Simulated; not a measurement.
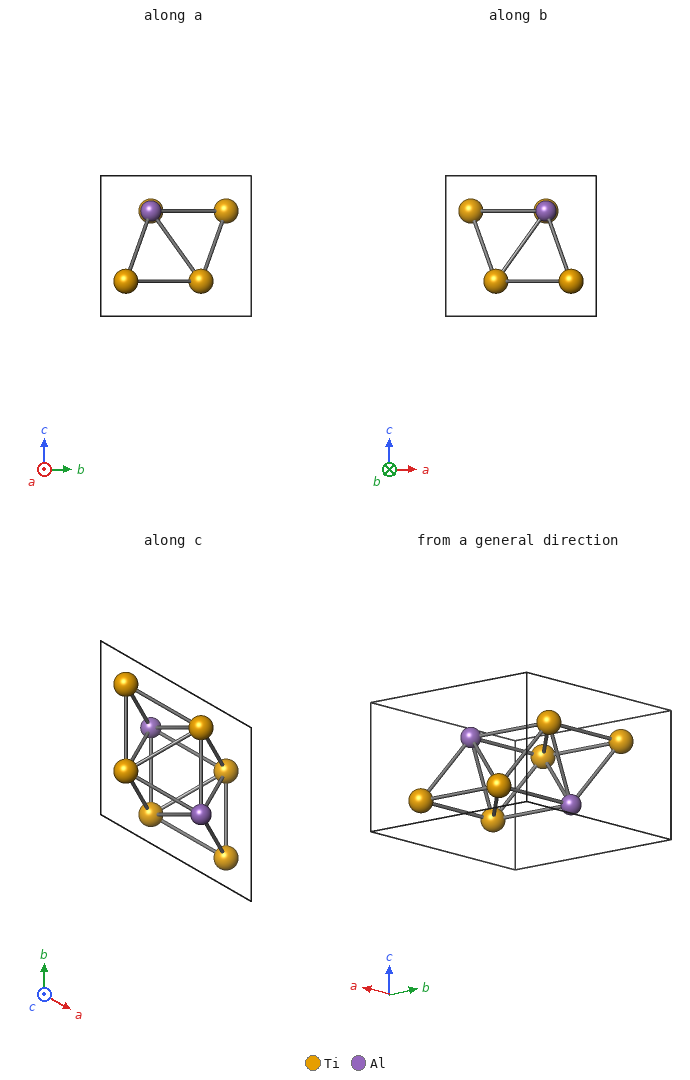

Drawn in the ball-and-stick manner and seen along the a axis, along the b axis, along the c axis and from a general direction. The frame is the conventional unit cell; atoms at its boundary are shown with their periodic copies.

The box has a = 5.76 Å, b = 5.76 Å, c = 4.66 Å, α = 90.00°, β = 90.00°, γ = 120.00°.

Counted as bonded: Al–Ti up to 3.21 Å, Ti–Ti up to 3.21 Å (cut-off distances).

### Find the formula by counting the atoms in the cell.

Ti3Al. The cell holds 6 Ti, 2 Al, counting shared atoms by their share.

### Name the space group.

P6_3/mmc (No. 194), with Ti on 6h and Al on 2c.

### What kind of network do the bonds form?

The bonds build a three-dimensional framework.

Starting structure: a structure as deposited in the Crystallography Open Database. Earlier steps of the study may have refined or changed the cell and positions. The program was used for an electronic-structure calculation on it.

Cost: the PBE single point behind this (8 atoms in its input) took 7.4 s of wall time on 2 threads of Arm Neoverse V2, with a peak memory of 0.49 GiB. The host was shared with other jobs. The program was a development build.
